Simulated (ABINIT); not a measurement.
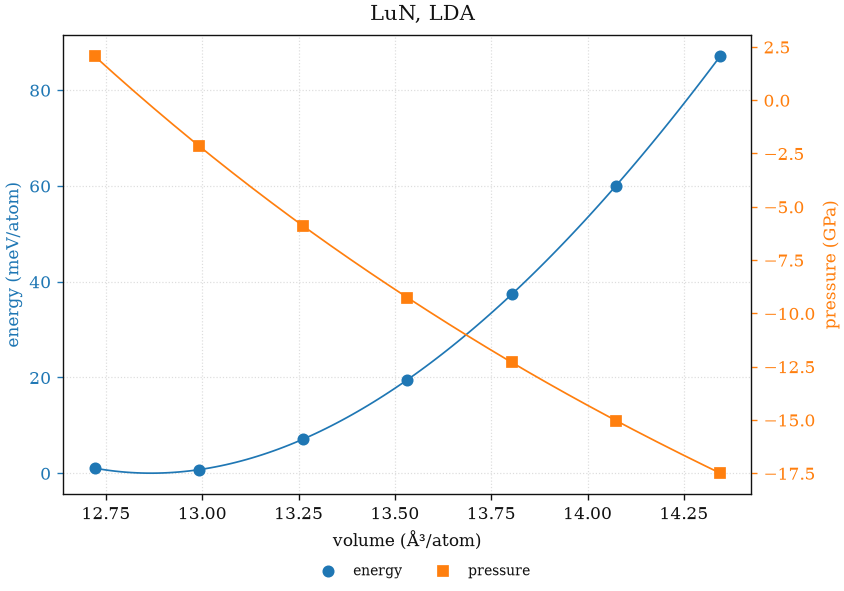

Method: plane-wave DFT, no spin polarisation; energies at scaled volumes of the given cell, shape and fractions fixed, counted from the fit's minimum, third-order Birch-Murnaghan fit (ABINIT 10.8.3). Level: LDA.

k mesh 10×10×10; occupations Fermi–Dirac; smearing width 0.05 eV; potentials JTH PAW LDA v2.0; wave cutoff 707.5 eV; program settings ecut fine grid 1306.15 eV.

Cell as given: a = 3.370 Å, b = 3.370 Å, c = 3.370 Å, α = 60.00°, β = 60.00°, γ = 60.00°; 2 atoms.

**Figure.** Energy and pressure against volume for LuN, space group Fm-3m (No. 225).

A third-order Birch–Murnaghan fit gives V0 = 12.87 Å³/atom, B0 = 198 GPa and B′ = 4.1. The energy is 1.06 meV/atom at volume 12.72 Å³/atom and 87.11 meV/atom at 14.34 Å³/atom; the lowest computed point is at volume 12.99 Å³/atom (0.72 meV/atom), and no other minimum shows. The pressure falls from 2.07 GPa at volume 12.72 Å³/atom to −17.50 GPa at 14.34 Å³/atom, and changes sign near 12.85 Å³/atom.

Caveats: pressures at fixed basis lie under the slope of the energies.

Input of the run:
```
# Datasets: one volume each
ndtset 7
getwfk -1
scalecart1 3*0.9795861087
scalecart2 3*0.9864848297
scalecart3 3*0.9932883884
scalecart4 3*1.0000000000
scalecart5 3*1.0066227096
scalecart6 3*1.0131594038
scalecart7 3*1.0196128224

# Pseudopotentials
pp_dirpath "./"
pseudos "Lu.LDA_PW-JTH.xml, N.LDA_PW-JTH.xml"

# Structure
acell 3.3700709191 3.3700709191 3.3700709191 Angstrom
rprim
     0.0000000000     0.7071067812     0.7071067812
     0.7071067812     0.0000000000     0.7071067812
     0.7071067812     0.7071067812     0.0000000000
ntypat 2
znucl 71 7
natom 2
typat 1 2
xred
     0.0000000000     0.0000000000     0.0000000000
     0.5000000000     0.5000000000     0.5000000000

# Plane-wave basis
ecut 707.496042 eV
pawecutdg 48.0

# k points
kptopt 1
ngkpt 10 10 10
nshiftk 1
shiftk 0.0 0.0 0.0

# Exchange and correlation
ixc 7

# Bands and occupations
nband 19
occopt 3
tsmear 0.00183747

# SCF cycle
nstep 100
tolvrs 1.0e-9

# Output
iomode 3
prtwf 1
prtden 0
prteig 0
prtebands 0
enunit 1
```

Run as:
```bash
abinit run.abi > log 2>&1
```

A run of the LDA equation of state behind this (2 atoms in its input) needed 14 min of wall time on one thread of Arm Neoverse V1. The host was shared with other jobs, which can slow a run.
